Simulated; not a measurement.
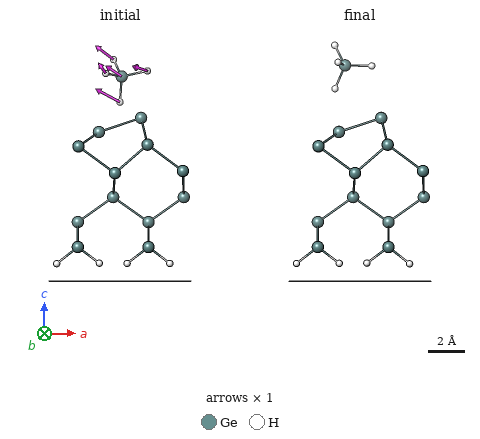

The structure of a slab of composition Ge₂₅H₁₂ (cut from the Fd-3m phase) before (left) and after (right) a constrained relaxation, at one scale. The purple arrows give the displacements, at their true length.

A ball-and-stick model of the cell of the calculation, outlined in the plane, without the vacuum (origin shifted), seen along the b axis.

Case: 1 GeH4 a cell, inverted, over a hollow Ge-Ge site. The slab is the (1 0 0) face of Ge with GeH4 on it. 12 atoms are held fixed.

Method: DFT PBE+D3(BJ), scalar-relativistic, plane waves, PAW.

Input file:
```yaml
crystal:
  lattice:
    - [8.0601468097, 0.0, 0.0]
    - [0.0, 8.0601468097, 0.0]
    - [0.0, 0.0, 28.685776495]
  atoms:
    - { symbol: Ge, position: [0.5, 0.25, 0.3096777217] }
    - { symbol: Ge, position: [0.5, 0.75, 0.3096777217] }
    - { symbol: Ge, position: [0.0, 0.25, 0.3096777217] }
    - { symbol: Ge, position: [0.0, 0.75, 0.3096777217] }
    - { symbol: Ge, position: [0.5, 0.5, 0.3593485444] }
    - { symbol: Ge, position: [0.5, 0.0, 0.3593485444] }
    - { symbol: Ge, position: [0.0, 0.5, 0.3593485444] }
    - { symbol: Ge, position: [0.0, 0.0, 0.3593485444] }
    - { symbol: Ge, position: [0.75, 0.5, 0.409019367] }
    - { symbol: Ge, position: [0.75, 0.0, 0.409019367] }
    - { symbol: Ge, position: [0.25, 0.5, 0.409019367] }
    - { symbol: Ge, position: [0.25, 0.0, 0.409019367] }
    - { symbol: Ge, position: [0.7625359791, 0.75, 0.4567191209] }
    - { symbol: Ge, position: [0.7625359791, 0.25, 0.4567191209] }
    - { symbol: Ge, position: [0.2437458584, 0.75, 0.4608717917] }
    - { symbol: Ge, position: [0.2437458584, 0.25, 0.4608717917] }
    - { symbol: Ge, position: [-0.0062783416, 0.75, 0.5132925419] }
    - { symbol: Ge, position: [-0.0062783416, 0.25, 0.5132925419] }
    - { symbol: Ge, position: [0.5042440417, 0.75, 0.5098375399] }
    - { symbol: Ge, position: [0.5042440417, 0.25, 0.5098375399] }
    - { symbol: Ge, position: [0.9475805379, 0.0, 0.5665321184] }
    - { symbol: Ge, position: [0.9475805379, 0.5, 0.5665321184] }
    - { symbol: Ge, position: [0.6490232294, 0.0, 0.5384286507] }
    - { symbol: Ge, position: [0.6490232294, 0.5, 0.5384286507] }
    - { symbol: H, position: [0.349850128, 0.25, 0.2765744249] }
    - { symbol: H, position: [0.349850128, 0.75, 0.2765744249] }
    - { symbol: H, position: [0.8486552847, 0.25, 0.2770570371] }
    - { symbol: H, position: [0.8486552847, 0.75, 0.2770570371] }
    - { symbol: H, position: [0.6523907842, 0.25, 0.2774336971] }
    - { symbol: H, position: [0.6523907842, 0.75, 0.2774336971] }
    - { symbol: H, position: [0.1511611617, 0.25, 0.2769344181] }
    - { symbol: H, position: [0.1511611617, 0.75, 0.2769344181] }
    - { symbol: Ge, position: [0.8102267664, 0.1871799574, 0.6488690913] }
    - { symbol: H, position: [0.7983018836, 0.25, 0.5979065524] }
    - { symbol: H, position: [0.992340195, 0.1396819794, 0.659982613] }
    - { symbol: H, position: [0.6975309316, 0.0328919278, 0.6550359106] }
    - { symbol: H, position: [0.7527372549, 0.3261339354, 0.6825547752] }
basis:
  ecutwfc: 420
kpoints:
  mp_grid: { grid: [3, 3, 1] }
hamiltonian:
  xc: pbe
  dispersion: d3bj
scf:
  occupations: { method: gaussian, width: 0.1 }
output:
  forces: true
  eigenvalues: true
  write_density: true
  write_potential: true
  elf: true
  volumetric_format: npy
relax:
  adjacent_minimum: "off"
  f_tol: 0.04
  max_steps: 100
  constraints: [{ sites: [0, 1, 2, 3, 4, 5, 6, 7, 8, 9, 10, 11] }]
efield:
  axis: 3
  dipole_correction: true
  ramp_width: 0.04
```

Launched with:
```bash
dft run input.yaml --threads 8 --pin off --max-ram 20480MiB --backend cpu --events-out ev --progress --plain --runs-dir out
```

Summarise the run.

Answer. H34 moves most: 1.62 Å at 62° to the normal (+c side). By element the largest moves are H 1.62 Å, Ge 1.15 Å. The cell stays as it was. Among the contacts that change: Ge33–H35 1.550 → 1.534 Å, Ge33–H34 1.550 → 1.540 Å, Ge13–Ge19 2.580 → 2.589 Å, Ge17–Ge21 2.556 → 2.551 Å. The energy falls by 0.395 eV per cell of the calculation in 12 accepted moves (14 points after the start). Largest force component left free by the constraints: 0.64 eV/Å at the start, 0.032 eV/Å at the end. 2 steps only repeated the SCF at the same geometry. The forces were under the threshold at step 4 (counted from 0), but the run went on from there. Cost: 4.7 min on 8 threads of Intel(R) Xeon(R) 6975P-C (Granite Rapids) (shared host), peak memory 7.7 GiB.

Limits of the set-up: the periodic images lie only 8.1 Å apart, so the values are limited by the cell's size.
